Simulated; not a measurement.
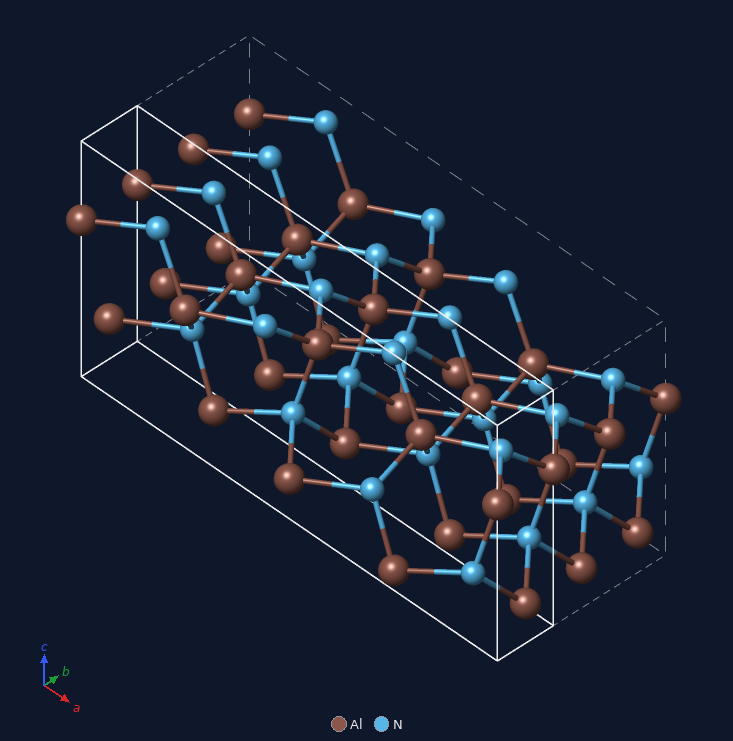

The image is a ball-and-stick drawing of a crystal, viewed slightly off an axis. The structure is repeated 1×3×1 times; solid lines mark one conventional unit cell.

What can be read from this drawing?

It has the composition AlN. The atoms follow space group Cm (No. 8); the Bravais lattice is base-centred monoclinic. With Z = 8, the cell contains 8 Al, 8 N. Each Al has four N in a distorted tetrahedral arrangement. N is linked to four Al in a distorted tetrahedral arrangement. The bonds build a three-dimensional framework.

It goes back to a structure as deposited in the Crystallography Open Database. The cell was then strained or its atoms displaced on purpose. A calculation with the program used it as input.

At this level of theory the run's own cell isn't at rest (force components up to 4.7 eV/Å), so its distances can differ from those at equilibrium, the more so the softer the solid.

Time and hardware: the PBE single point behind this (8 atoms in its input) took 11 s on 2 threads of AMD EPYC 7R43 (Zen 3), with a peak memory of 0.52 GiB. The host was shared, so the time is rough. The program was a development build.
